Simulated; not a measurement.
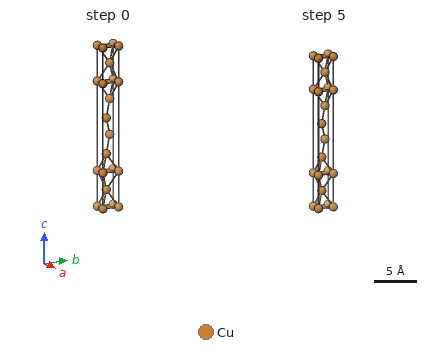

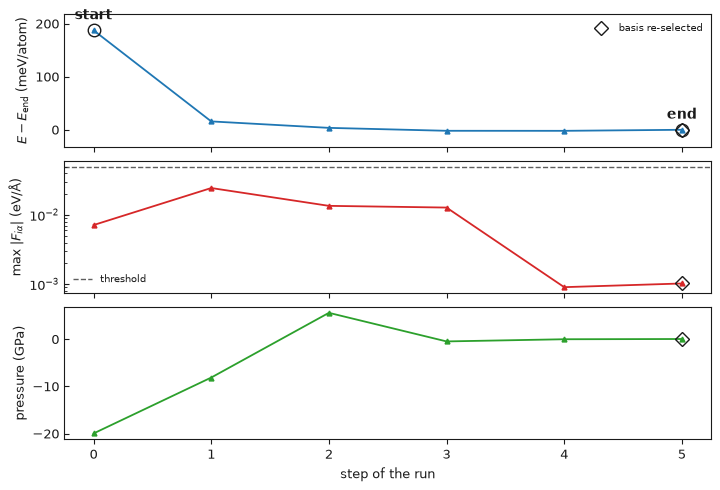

First and last geometry of a relaxation of solid Cu (a generated structure, set up in R-3m) (coarse preliminary run), with the history of the run. The picture is a ball-and-stick view of the conventional cell (3 times the calculation's cell), seen slightly off an axis. Lengths and directions refer to the drawn axes.

Case: Ag → Cu on all its sites, cell and atoms relaxed.

The calculation used DFT PBEsol, scalar-relativistic, plane waves, PAW.

Input
```yaml
crystal:
  lattice:
    - [1.3459283989, 0.7770721234, 6.5868449208]
    - [-1.3459283989, 0.7770721234, 6.5868449208]
    - [0.0, -1.5541442469, 6.5868449207]
  atoms:
    - { symbol: Cu, position: [0.0, 0.0, 0.0] }
    - { symbol: Cu, position: [0.7776871195, 0.7776871195, 0.7776871195] }
    - { symbol: Cu, position: [0.2223128805, 0.2223128805, 0.2223128805] }
basis:
  ecutwfc: 420
kpoints:
  mp_grid: { grid: [12, 12, 12] }
hamiltonian:
  xc: pbesol
scf:
  occupations: { method: gaussian, width: 0.1 }
output:
  forces: true
  stress: true
  eigenvalues: true
relax:
  adjacent_minimum: "off"
  f_tol: 0.05
  max_steps: 60
  cell: { stress_tol: 0.5 }
```

Run as
```bash
dft run input.yaml --threads 1 --pin off --max-ram 2560MiB --backend cpu --events-out ev --progress --plain --runs-dir out
```

### Did the run converge, and what did it change?

It converged. No atom moves by more than 0.005 Å relative to the cell. The drawn cell changes as follows: a = b 2.692 → 2.523 Å (−6.3 %), c 19.761 → 18.464 Å (−6.6 %); the volume changes by −17.9 %. Among the contacts that change: Cu1–Cu2 2.689 → 2.513 Å, Cu1–Cu1 2.692 → 2.523 Å. The space group stays R-3m (No. 166). Over 4 accepted moves (5 points after the start) the energy falls by 188 meV per atom. The largest force component goes from 0.0072 to 0.001 eV/Å. Pressure: −19.95 GPa at the start and 0.05 GPa at the end. The SCF was repeated once at an unchanged geometry on a basis and grid sized afresh for the cell, which shifted the energy by 2.0 meV per atom at most.

```
step  E − E(0), meV/atom  largest force component, eV/Å  pressure, GPa  volume, Å³/atom                      note
   0                0.00                         0.0072         -19.95           13.778                          
   1             -171.73                         0.0245          -8.11           11.961                          
   2             -183.90                         0.0135           5.59           10.971                          
   3             -189.42                         0.0128          -0.46           11.345                          
   4             -189.49                         0.0009           0.00           11.314                          
   5             -187.53                         0.0010           0.05           11.314  same geometry, new basis
```

Timing: the PBEsol cell relaxation behind this (3 atoms in its input) took 73 s (wall time) on one thread of Arm Neoverse V2, with a peak memory of 0.47 GiB. The host was shared, so the time is rough. The program was a development build.
